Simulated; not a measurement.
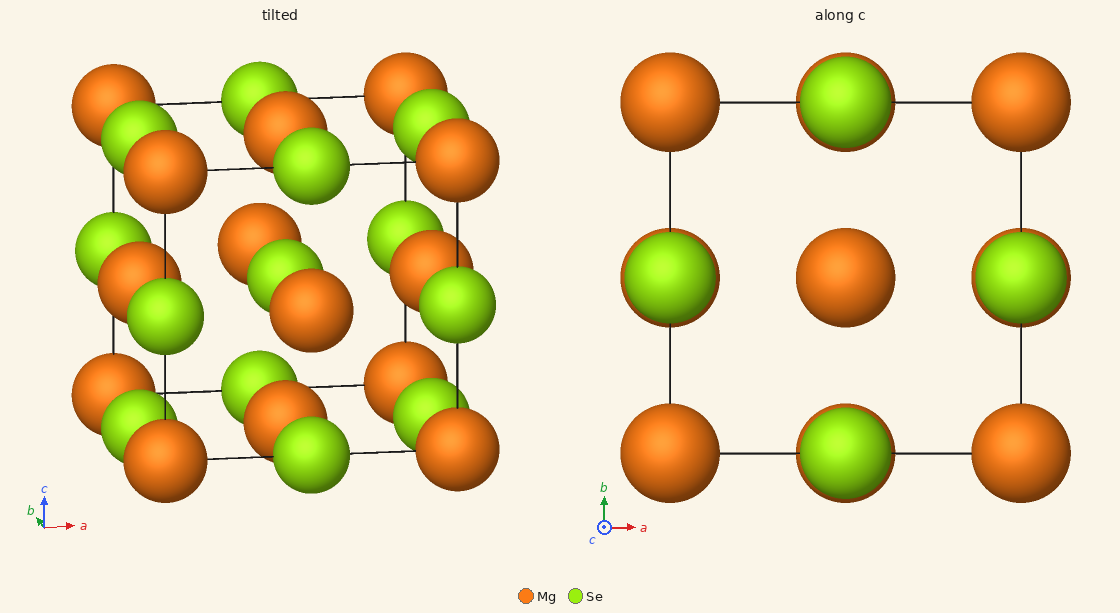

This spheres-only model is shown slightly off an axis and along the c axis. One conventional unit cell is outlined, and atoms on its boundary appear in each equivalent place. Cell: a = 5.451 Å, b = 5.451 Å, c = 5.451 Å, α = 90.00°, β = 90.00°, γ = 90.00°.

Give a description of the structure.

Chemical formula MgSe. Space group: Fm-3m (No. 225). Lattice: face-centred cubic. The structure is of the kind named rock salt (NaCl type). Counting shared atoms by their share gives 4 Mg, 4 Se, or 8 atoms. Mg is coordinated by six Se in an octahedral arrangement at about 2.7 Å. The neighbours of Se are six Mg in an octahedral arrangement at about 2.7 Å.

Provenance: a structure as deposited in the Crystallography Open Database. Earlier steps of the study, as a rule a relaxation of our own, may have changed the cell and positions, so they can lie some per cent off the listed ones. An electronic-structure calculation with the program was run on it.

Run time: the r2SCAN single point behind this (2 atoms in its input) needed 1.6 s of wall time on 4 threads of AMD EPYC 7R43 (Zen 3), with a peak memory of 0.5 GiB. The host was shared with other jobs. The program was a development build.
